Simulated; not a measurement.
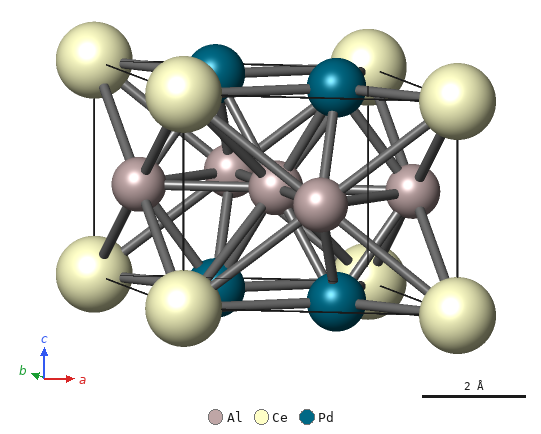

We look at a ball-and-stick model of the crystal slightly off an axis. The conventional unit cell is outlined; an atom on or near a face, edge or corner is repeated at each equivalent position.

Q: Count the atoms and give the formula.

A: CeAl$_{3}$Pd$_{2}$. The cell holds 1 Ce, 3 Al, 2 Pd, counting shared atoms by their share.

Q: Which Bravais lattice does it have?

A: Primitive hexagonal.

Q: What structure family is shown?

A: CeCo₃B₂ type.

Q: In how many dimensions do the bonds extend?

A: The bonds build a three-dimensional framework.

Provenance: a structure as deposited in the Crystallography Open Database. Earlier steps of the study may have refined or changed the cell and positions. The program was used for an electronic-structure calculation on it.

The run behind this (6 atoms in its input) took 32 s on 2 threads (processor not recorded). The program was a development build.
